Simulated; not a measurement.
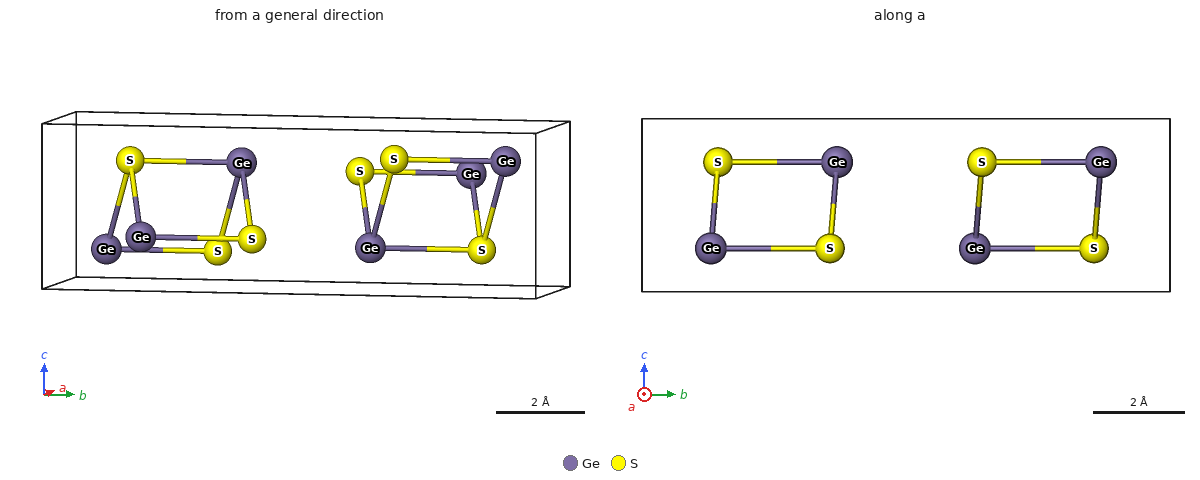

An orthographic ball-and-stick view of the structure, from a general direction and along the a axis. Atoms at the boundary of the conventional unit cell (the box) are drawn once for each face, edge or corner they touch.

Bonds shown: Ge–S up to 2.93 Å (cut-off distances).

Question: What is the formula unit?

Answer: GeS. The cell holds 4 Ge, 4 S, counting shared atoms by their share.

Question: What is the Bravais lattice?

Answer: Base-centred orthorhombic.

Question: Identify the space group.

Answer: Cmcm (No. 63), with Ge on 4c and S on 4c.

It goes back to a structure listed in the Materials Project. The cell was then strained or its atoms displaced on purpose. A calculation with the program used it as input.

The PBEsol single point behind this (4 atoms in its input) took 17 s (wall time) on one thread of Arm Neoverse V2, with a peak memory of 0.53 GiB. The host was shared, and the program was a development build.
